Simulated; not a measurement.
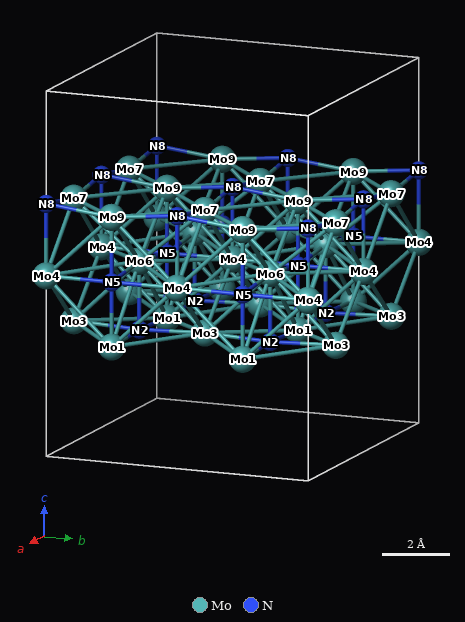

**Figure 1.** The structure (ball-and-stick view of the 2 × 2 repeat of the cell, with the vacuum cut short, seen slightly off an axis; atoms are numbered from 1 in the order of the input). An atom can appear more than once, as a periodic image.

## Mo2N: single-point calculation

- system: Mo2N (slab, 9 atoms in the cell)
- method: DFT, PBE, plane waves, PAW, no spin polarisation

The structure derives from an entry of the Crystallography Open Database. Figures and captions count atoms from 1; the log counts them from 0 in places.

## The input
```yaml
crystal:
  lattice:
    - [4.2534411082, 0.0, 0.0]
    - [0.0, 4.2534411082, 0.0]
    - [0.0, 0.0, 21.1862380255]
  atoms:
    - { symbol: Mo, position: [0.0, 0.5, 0.4012038376] }
    - { symbol: "N", position: [0.5, 0.5, 0.405252101] }
    - { symbol: Mo, position: [0.5, 0.0, 0.4093003644] }
    - { symbol: Mo, position: [0.0, 0.0, 0.495389437] }
    - { symbol: "N", position: [0.0, 0.5, 0.4949105674] }
    - { symbol: Mo, position: [0.5, 0.5, 0.5042471436] }
    - { symbol: Mo, position: [0.5, 0.0, 0.5867917269] }
    - { symbol: "N", position: [0.0, 0.0, 0.5996568399] }
    - { symbol: Mo, position: [0.0, 0.5, 0.5889648423] }
basis:
  ecutwfc: 420
  ecutrho_ratio: 12
kpoints:
  mp_grid: { grid: [7, 7, 1] }
hamiltonian:
  xc: pbe
scf:
  occupations: { method: gaussian, width: 0.1 }
output:
  forces: true
  eigenvalues: true
efield:
  axis: 3
  dipole_correction: true
  ramp_width: 0.04
```

Command:
```bash
dft run input.yaml --threads 2 --pin off --max-ram 5120MiB --backend cpu --events-out ev --progress --plain --runs-dir out
```

## What the program printed
```
Engine: dft, aarch64-unknown-linux-gnu
Pseudopotentials: kind: paw
Pseudopotential: Mo, paw, valence charge 14, recommended cutoff 420 eV (normal), Mo.paw
Pseudopotential: N, paw, valence charge 5, recommended cutoff 420 eV (normal), N.paw
Functional definition: PBE
  parameter kappa = 0.804
  parameter beta = 0.06672455060314922
  exchange = pbe_x(kappa = kappa, mu = beta*pi^2/3)
  correlation = pbe_c(beta = beta)
Crystal: 9 atoms, lattice volume = 383.296 Å³
Basis set: ecut = 420 eV, 7463 PW (Γ), exchange–correlation on 100×100×500 points (8 copies of the dense FFT grid, shifted against one another)
Bands: 60, of which v1, the nominal top of the filled ones, is band 50 counted from 1 (49 counted from 0)
Symmetry: 4 space group operations
Space group: Pmm2 (ITA 25), of the structure as read, at distance tolerance 7.3e-5 Å
k-points: 16 of 49
Non-local potential: Mo, projectors of the file, l = 0: 3, l = 1: 2, l = 2: 2, l = 3: 1
Non-local potential: N, projectors of the file, l = 0: 2, l = 1: 2, l = 2: 1
PAW form: soft (Blöchl's): semilocal exchange-correlation on the pseudo side does not see the compensation charge
PAW one-centre angular grid: Mo, 590 points (default); XC on 64 Gauss nodes
PAW one-centre angular grid: N, 110 points (default); XC on 64 Gauss nodes
Initial density: superposition of atomic densities (neutral atoms: chi_scale 0, normalization atom), corrected by the library's trained network
Initial wavefunctions: pseudopotential atomic-orbital guess
Functional: x = pbe(κ = 0.804, μ = 0.2195149727645171), c = pbe(β = 0.06672455060314922)
SCF iter   1: F=—  HF=-30885.911232 eV  |F-HF|=—  |Δ(HF+E_count)|=         —  Δρ=6.74e-3  dr2=3.86e-1  ethr=1.77e-3  p=0.016 e·Å  D=7.38e-3 V/Å  ΔV_dip=-0.16 eV  dr2_dipole=7.15e-3  V_vac-E_F(+/−)=3.86/4.02 eV  ⟨swp⟩=7.9  Hψ=4774  notcnv=0
efield: sawtooth ramp at fractional position 0.9804 (placed from the atoms, in the widest stretch of the axis that holds none; the zero of the levels goes with the place), width 0.0400; the density the first Hamiltonian is built on has a dipole p = 0.016 e·Å; the dipole correction subtracts the counter field D = 7.38e-3 V/Å, which shifts the + side's vacuum level by -0.16 eV against the − side's; the planar-averaged density in the ramp window peaks in size at 2.9e-5 e/Å³
preconditioner: auto → LDOS  [metal: Δε(μ)=0.000 eV  Ē_g=6.219 eV  σ=0.100 eV  W_gap=0.00  n_scr=78 (ndim 8)  ℏωp=13.5 eV  f_vac=0.628  D(μ)=9.95/eV (n_scr^D=70)  β→1.0]
SCF iter   2: F=—  HF=-30885.901039 eV  |F-HF|=—  |Δ(HF+E_count)|=   1.02e-2  Δρ=3.44e-3  dr2=5.73e-2  ethr=3.90e-4  p=0.010 e·Å  D=4.54e-3 V/Å  ΔV_dip=-0.10 eV  dr2_dipole=3.89e-5  V_vac-E_F(+/−)=3.90/3.99 eV  ⟨swp⟩=2.0  Hψ=1608  notcnv=0  defer=33
SCF iter   3: F=—  HF=-30885.894432 eV  |F-HF|=—  |Δ(HF+E_count)|=   6.61e-3  Δρ=1.37e-3  dr2=1.02e-2  ethr=5.79e-5  p=0.012 e·Å  D=5.86e-3 V/Å  ΔV_dip=-0.12 eV  dr2_dipole=5.44e-5  V_vac-E_F(+/−)=3.91/4.04 eV  ⟨swp⟩=2.1  Hψ=1426  notcnv=0  defer=33
SCF iter   4: F=—  HF=-30885.893033 eV  |F-HF|=—  |Δ(HF+E_count)|=   1.40e-3  Δρ=4.43e-4  dr2=1.51e-3  ethr=1.03e-5  p=0.013 e·Å  D=5.91e-3 V/Å  ΔV_dip=-0.13 eV  dr2_dipole=6.87e-5  V_vac-E_F(+/−)=3.93/4.05 eV  ⟨swp⟩=2.6  Hψ=1382  notcnv=0  defer=33
SCF iter   5: F=—  HF=-30885.892941 eV  |F-HF|=—  |Δ(HF+E_count)|=   9.22e-5  Δρ=1.47e-4  dr2=1.44e-4  ethr=1.53e-6  p=0.013 e·Å  D=5.99e-3 V/Å  ΔV_dip=-0.13 eV  dr2_dipole=3.93e-6  V_vac-E_F(+/−)=3.94/4.07 eV  ⟨swp⟩=2.2  Hψ=1343  notcnv=0  defer=33
SCF iter   6: F=—  HF=-30885.892934 eV  |F-HF|=—  |Δ(HF+E_count)|=   6.39e-6  Δρ=5.70e-5  dr2=2.33e-5  ethr=1.45e-7  p=0.013 e·Å  D=6.03e-3 V/Å  ΔV_dip=-0.13 eV  dr2_dipole=9.62e-7  V_vac-E_F(+/−)=3.95/4.08 eV  ⟨swp⟩=2.5  Hψ=1403  notcnv=0  defer=32
SCF iter   7: F=—  HF=-30885.892981 eV  |F-HF|=—  |Δ(HF+E_count)|=   4.65e-5  Δρ=1.76e-5  dr2=2.08e-6  ethr=2.35e-8  p=0.013 e·Å  D=6.00e-3 V/Å  ΔV_dip=-0.13 eV  dr2_dipole=1.93e-8  V_vac-E_F(+/−)=3.95/4.08 eV  ⟨swp⟩=2.3  Hψ=1371  notcnv=0  defer=17
SCF iter   8: F=—  HF=-30885.892982 eV  |F-HF|=—  |Δ(HF+E_count)|=   7.28e-7  Δρ=7.88e-6  dr2=4.07e-7  ethr=2.11e-9  p=0.013 e·Å  D=5.97e-3 V/Å  ΔV_dip=-0.13 eV  dr2_dipole=9.51e-10  V_vac-E_F(+/−)=3.95/4.08 eV  ⟨swp⟩=2.6  Hψ=1492  notcnv=0  defer=17
SCF iter   9: F=-30885.892982 eV  HF=-30885.892982 eV  |F-HF|=5.34e-8  |Δ(HF+E_count)|=   1.37e-7  Δρ=3.53e-6  dr2=9.29e-8  ethr=1.01e-10  p=0.013 e·Å  D=5.94e-3 V/Å  ΔV_dip=-0.13 eV  dr2_dipole=6.26e-10  V_vac-E_F(+/−)=3.96/4.08 eV  ⟨swp⟩=14.9  Hψ=4658  notcnv=0
SCF 1 converged in 9 iterations: F = -30885.892982 eV  dr2 = 9.29e-8
  greatest PAW one-centre occupation: 0.998 electrons in one spin orbital (limit 2), on the Mo atom at site 6 (counted from 0), in its partial waves of l = 0
SCF converged after 9 iterations
Free energy (F): -30885.892982 eV
Harris-Foulkes:  -30885.892982 eV  (|F-HF|=5.34e-8)
Internal energy: -30885.844070 eV  (E = F + TS)
E sigma→0 (E₀):  -30885.868526 eV
Entropy (-TS):   -0.048912 eV (-5.435 meV/atom)
Fermi energy:    3.039226 eV
Dipole field:    D = 0.005969 V/Å  (p = 0.012643 e·Å, saw-weighted, corrected)
Work function:   Φ+ = 3.9557 eV   Φ− = 4.0822 eV
Levels:          The Fermi level and band energies are counted from a zero that moves with the ramp; work functions are not
--- Per-component energies (eV) ---
  E_band       = -1975.310521
  E_kinetic    = 3025.696632
  E_local      = -97704.231138  (includes V_loc(G=0)·N_el)
  E_nonlocal   = 994.547013
  E_hartree    = 47110.080219
  E_xc         = -1273.205499
  E_vxc        = -1592.576105  (∫ρ·V_xc dr)
  E_paw        = -19588.140557  (= ΣΔE_a)
  E_vpaw       = -918.992502  (= ΣTr[D̂ρ^β])
  E_aug_tail   = -0.000000  (compensation charges beyond the density's cutoff)
  E_efield     = 0.000038  (sawtooth field / dipole correction)
  E_vefield    = 0.030544  (∫n·V_field dr)
  E_ewald      = 36549.409223
  E_smearing   = -0.048912  (= −TS)
  E_closure    = 0.000000  (closes the sum)
  Σ components = -30885.892982   (vs F -30885.892982, Δ=0.00e0)
--- Forces (eV/Å), atoms counted from 1 ---
  atom   1  Mo     0.00000000     0.00000000     1.24237491
  atom   2  N      0.00000000     0.00000000    -1.58273801
  atom   3  Mo     0.00000000     0.00000000     0.33613754
  atom   4  Mo     0.00000000     0.00000000     0.00187460
  atom   5  N      0.00000000     0.00000000    -0.00080546
  atom   6  Mo     0.00000000     0.00000000     0.00092699
  atom   7  Mo     0.00000000     0.00000000     0.00229736
  atom   8  N      0.00000000     0.00000000     0.00084588
  atom   9  Mo     0.00000000     0.00000000    -0.00097978
  max |Σ_I F_I| component: 6.60e-5 eV/Å
--- Band table (eV; the first three rows and the last of 16) ---
  k-point 0: bands = ["-58.6638", "-58.6148", "-58.4481", "-58.3644", "-58.1598", "-58.1193", "-33.1635", "-33.0929", "-33.0744", "-33.0612", "-32.8550", "-32.7372", "-32.5820", "-32.5257", "-32.4964", "-32.4506", "-32.4111", "-32.3709", "-32.2423", "-32.1668", "-32.1520", "-32.0719", "-31.9458", "-31.9252", "-14.4880", "-13.0807", "-12.9804", "-3.8186", "-3.0608", "-2.6979", "-2.1801", "-1.8773", "-1.6244", "-1.6239", "-1.5948", "-1.5130", "-0.7956", "-0.7854", "-0.5397", "-0.4285", "-0.1746", "-0.0351", "0.0781", "1.3923", "1.6702", "1.7774", "2.1413", "2.1515", "2.6630", "2.8593", "3.0265", "3.5117", "3.8665", "4.0548", "4.4067", "4.7040", "4.9445", "4.9691", "5.0232", "5.4539"]
  k-point 1: bands = ["-58.6620", "-58.6128", "-58.4460", "-58.3682", "-58.1612", "-58.1200", "-33.1767", "-33.1264", "-33.0785", "-32.9864", "-32.8481", "-32.7505", "-32.5932", "-32.5287", "-32.5011", "-32.4760", "-32.3922", "-32.3716", "-32.2248", "-32.1738", "-32.1665", "-32.0628", "-31.9512", "-31.9356", "-14.3709", "-12.9616", "-12.8627", "-3.9303", "-3.2666", "-3.2281", "-2.1404", "-1.9095", "-1.8627", "-1.6015", "-1.5445", "-1.4511", "-1.3865", "-0.8931", "-0.4400", "-0.3251", "-0.2062", "-0.1219", "0.5029", "1.5297", "1.6646", "1.7998", "1.8327", "2.3317", "2.7457", "2.8847", "3.3950", "3.4095", "3.7239", "4.2285", "4.3978", "4.5016", "4.8064", "4.8217", "5.2299", "5.3522"]
  k-point 2: bands = ["-58.6581", "-58.6079", "-58.4397", "-58.3783", "-58.1644", "-58.1215", "-33.2275", "-33.1226", "-33.0430", "-32.9327", "-32.8319", "-32.7458", "-32.6178", "-32.5454", "-32.5355", "-32.5041", "-32.3602", "-32.3543", "-32.2593", "-32.2056", "-32.1226", "-32.0597", "-31.9637", "-31.9553", "-14.0884", "-12.6734", "-12.5776", "-4.3043", "-4.1546", "-3.4963", "-2.7456", "-2.6811", "-2.1688", "-1.9817", "-1.6501", "-1.5650", "-1.2332", "-0.4906", "-0.0816", "-0.0789", "-0.0313", "0.2746", "0.9464", "1.4928", "1.5333", "1.8067", "1.9026", "2.7914", "2.8509", "2.9847", "3.1527", "3.4480", "3.4943", "3.9014", "4.3261", "4.3775", "4.4409", "4.8308", "4.9505", "5.1748"]
  k-point 15: bands = ["-58.6528", "-58.5902", "-58.4456", "-58.3805", "-58.1705", "-58.1292", "-33.4956", "-33.0981", "-33.0773", "-33.0482", "-32.7891", "-32.7595", "-32.6698", "-32.6262", "-32.5580", "-32.3530", "-32.3186", "-32.2586", "-32.1975", "-32.1697", "-32.1020", "-32.0100", "-31.9593", "-31.9524", "-13.2085", "-11.7563", "-11.6673", "-5.4376", "-5.4211", "-4.8600", "-4.0786", "-3.9321", "-3.8302", "-3.7034", "-2.7032", "-2.5850", "0.0509", "0.2661", "0.3176", "0.7089", "0.8852", "1.0723", "1.1793", "1.3226", "1.4202", "2.3850", "2.6664", "2.7875", "3.2656", "3.3877", "3.7070", "3.8356", "4.1369", "4.2006", "4.3271", "4.5486", "4.6164", "4.9130", "5.0087", "5.2299"]
```

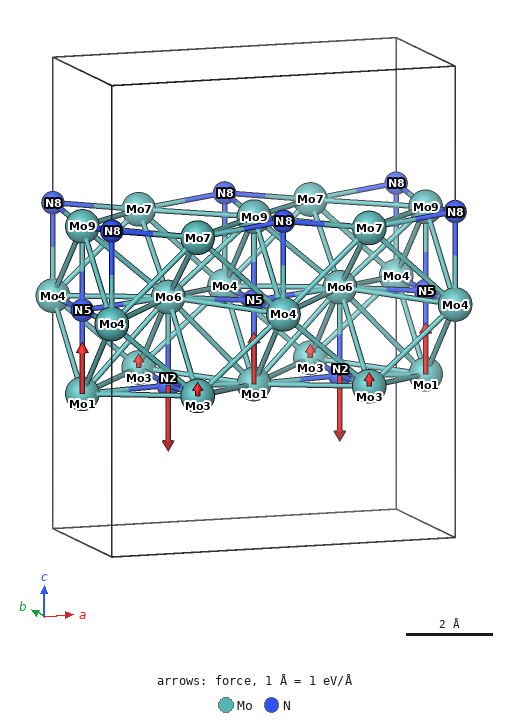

**Figure 2.** Forces on the atoms as red arrows (ball-and-stick view of the 2 × 1 repeat of the cell, with the vacuum cut short, seen slightly off an axis; atoms are numbered from 1 in the order of the input); the smallest are left out. The largest act on N2 (1.58 eV/Å); Mo1 (1.24 eV/Å). The geometry is not a stationary point of this energy.

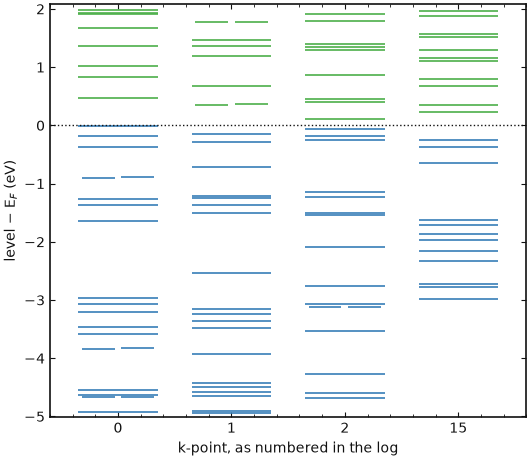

**Figure 3.** Kohn–Sham levels near the Fermi level (dotted) at the few k-points that the log prints; levels within 0.02 eV of each other stand side by side. The system is metallic on the full mesh.

## Key numbers

| quantity | value |
| --- | --- |
| outcome | converged |
| electrons treated | 99 |
| free energy | −30885.8930 eV |
| Fermi energy | 3.039 eV |
| gap on the k-point mesh | none (metallic) |
| largest force (length of the vector) | 1.583 eV/Å |
| hardware | 2 threads of Arm Neoverse V2, 24 GiB of memory available, shared host |
| wall time | 17 s (CPU time 33 s) |
| peak memory | 1.1 GiB |

Settings noted for this run: basis.ecutrho_ratio set to 12. The cell holds an odd number of electrons but the run has no spin polarisation.
